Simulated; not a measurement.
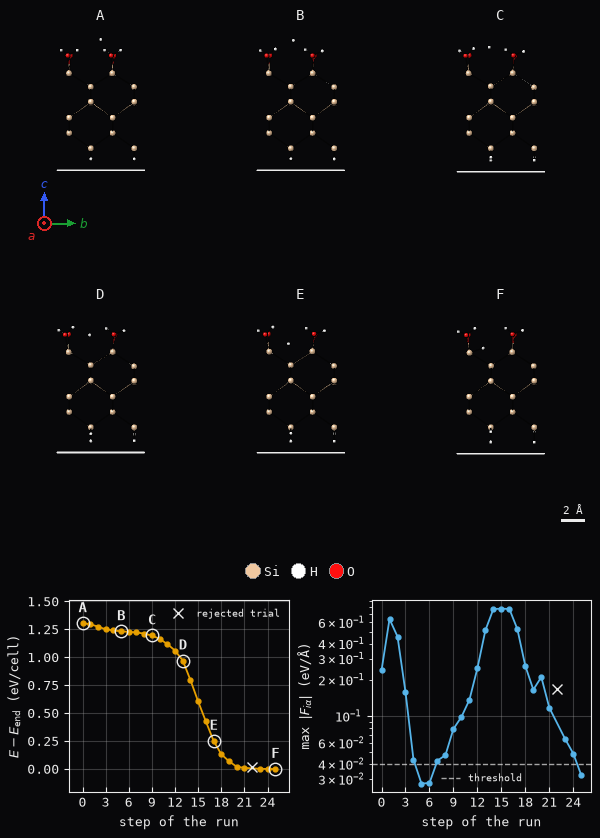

Frames of a constrained relaxation of a slab of composition Si$_{24}$H$_{13}$O$_{4}$ (cut from the Fd-3m phase), marked on the history of the run. Style: ball-and-stick. Shown: the cell of the calculation, outlined in the plane, without the vacuum (origin shifted), along the a axis.

Case: 1 H a cell, anchor, over a hollow H-H-H site. The slab is the (1 0 0) face of Si with H on it. 12 atoms are held fixed.

Method: DFT PBE+D3(BJ), scalar-relativistic, plane waves, PAW.

Input file:
```yaml
crystal:
  lattice:
    - [7.6671877233, 0.0, 0.0]
    - [0.0, 7.6671877233, 0.0]
    - [0.0, 0.0, 27.6279408436]
  atoms:
    - { symbol: Si, position: [0.5, 0.25, 0.3196540936] }
    - { symbol: Si, position: [0.5, 0.75, 0.3196540936] }
    - { symbol: Si, position: [0.0, 0.25, 0.3196540936] }
    - { symbol: Si, position: [0.0, 0.75, 0.3196540936] }
    - { symbol: Si, position: [0.5, 0.5, 0.3687124044] }
    - { symbol: Si, position: [0.5, 0.0, 0.3687124044] }
    - { symbol: Si, position: [0.0, 0.5, 0.3687124044] }
    - { symbol: Si, position: [0.0, 0.0, 0.3687124044] }
    - { symbol: Si, position: [0.75, 0.5, 0.4177707151] }
    - { symbol: Si, position: [0.75, 0.0, 0.4177707151] }
    - { symbol: Si, position: [0.25, 0.5, 0.4177707151] }
    - { symbol: Si, position: [0.25, 0.0, 0.4177707151] }
    - { symbol: Si, position: [0.75, 0.75, 0.4646982428] }
    - { symbol: Si, position: [0.75, 0.25, 0.4646982428] }
    - { symbol: Si, position: [0.25, 0.75, 0.4686255916] }
    - { symbol: Si, position: [0.25, 0.25, 0.4686255916] }
    - { symbol: Si, position: [-0.0069974241, 0.7481374534, 0.5160839684] }
    - { symbol: Si, position: [-0.0069974241, 0.2481374534, 0.5160839684] }
    - { symbol: Si, position: [0.5069974241, 0.7518625466, 0.5160839684] }
    - { symbol: Si, position: [0.5069974241, 0.2518625466, 0.5160839684] }
    - { symbol: Si, position: [0.909597224, -0.0026062854, 0.5596046663] }
    - { symbol: Si, position: [0.909597224, 0.4973937146, 0.5596046663] }
    - { symbol: Si, position: [0.590402776, 0.0026062854, 0.5596046663] }
    - { symbol: Si, position: [0.590402776, 0.5026062854, 0.5596046663] }
    - { symbol: H, position: [0.3511776095, 0.2500247289, 0.2857341744] }
    - { symbol: H, position: [0.3511776095, 0.7500247289, 0.2857341744] }
    - { symbol: H, position: [0.8499495317, 0.2499743055, 0.2861951238] }
    - { symbol: H, position: [0.8499495317, 0.7499743055, 0.2861951238] }
    - { symbol: H, position: [0.6500504683, 0.2500256945, 0.2861951238] }
    - { symbol: H, position: [0.6500504683, 0.7500256945, 0.2861951238] }
    - { symbol: H, position: [0.1488223905, 0.2499752711, 0.2857341744] }
    - { symbol: H, position: [0.1488223905, 0.7499752711, 0.2857341744] }
    - { symbol: O, position: [0.9869499762, -0.0175097761, 0.6165058571] }
    - { symbol: H, position: [-0.0018694371, 0.0923752983, 0.6336847735] }
    - { symbol: O, position: [0.9869499762, 0.4824902239, 0.6165058571] }
    - { symbol: H, position: [-0.0018694371, 0.5923752983, 0.6336847735] }
    - { symbol: O, position: [0.5130500238, 0.0175097761, 0.6165058571] }
    - { symbol: H, position: [0.5018694371, 0.9076247017, 0.6336847735] }
    - { symbol: O, position: [0.5130500238, 0.5175097761, 0.6165058571] }
    - { symbol: H, position: [0.5018694371, 0.4076247017, 0.6336847735] }
    - { symbol: H, position: [0.8327101876, 0.3641250994, 0.6677083008], spin: 1.0 }
basis:
  ecutwfc: 420
kpoints:
  mp_grid: { grid: [2, 2, 1] }
hamiltonian:
  xc: pbe
  dispersion: d3bj
scf:
  occupations: { method: gaussian, width: 0.05 }
output:
  forces: true
  eigenvalues: true
  populations: true
  write_density: true
  write_potential: true
  elf: true
  volumetric_format: npy
magnetization:
  spin_polarized: true
relax:
  adjacent_minimum: "off"
  f_tol: 0.04
  max_steps: 100
  constraints: [{ sites: [0, 1, 2, 3, 4, 5, 6, 7, 8, 9, 10, 11] }]
efield:
  axis: 3
  dipole_correction: true
  ramp_width: 0.04
```

Command:
```bash
dft run input.yaml --threads 4 --pin off --max-ram 10240MiB --backend cpu --events-out ev --progress --plain --runs-dir out
```

What happens along the run?

Answer. The largest move is that of H41, 3.10 Å at 33° to the normal (−c side). Largest moves by element: H 3.10 Å, O 0.20 Å, Si 0.08 Å. The lattice vectors keep their values. Among the contacts that change: Si23–H41 4.478 → 1.813 Å, Si21–H41 4.144 → 1.766 Å, Si21–Si23 2.448 → 2.526 Å, Si17–Si21 2.347 → 2.376 Å. New near contacts form: Si21–H41 (4.14 → 1.77 Å). Among the angles between lasting bonds that change: Si8–Si3–H31 111.5° → 98.6°, Si7–Si4–H28 111.2° → 98.3°, Si7–Si3–H31 111.5° → 98.8°. After 24 accepted moves (25 points after the start) the energy has fallen by 1.305 eV per cell of the calculation. The largest force component left free by the constraints goes from 0.24 to 0.032 eV/Å. The line search rejected the trial step at point 22 of the run, counted from 0. The forces were under the threshold at step 5 (counted from 0), but the run went on from there. The program noted that the starting moments weren't kept. From step 0 to 5: H41 moves most (0.72 Å), energy −71.9 meV per cell of the calculation. From step 5 to 9: H41 moves most (0.76 Å), energy −37.5 meV per cell of the calculation. From step 9 to 13: H41 moves most (0.78 Å), energy −0.224 eV per cell of the calculation. From step 13 to 17: H41 moves most (0.78 Å), energy −0.719 eV per cell of the calculation. From step 17 to 25: H41 moves most (0.62 Å), energy −0.252 eV per cell of the calculation.

Limits of the set-up: the k-point mesh may be coarse for a cell with partly filled bands; the periodic images lie only 7.7 Å apart, so the values are limited by the cell's size.

The PBE+D3(BJ) relaxation behind this (41 atoms in its input) took 11 min of wall time on 4 threads of Intel Xeon 6975P-C (Granite Rapids), with a peak memory of 4.4 GiB. The host was shared with other jobs. The program was a development build.
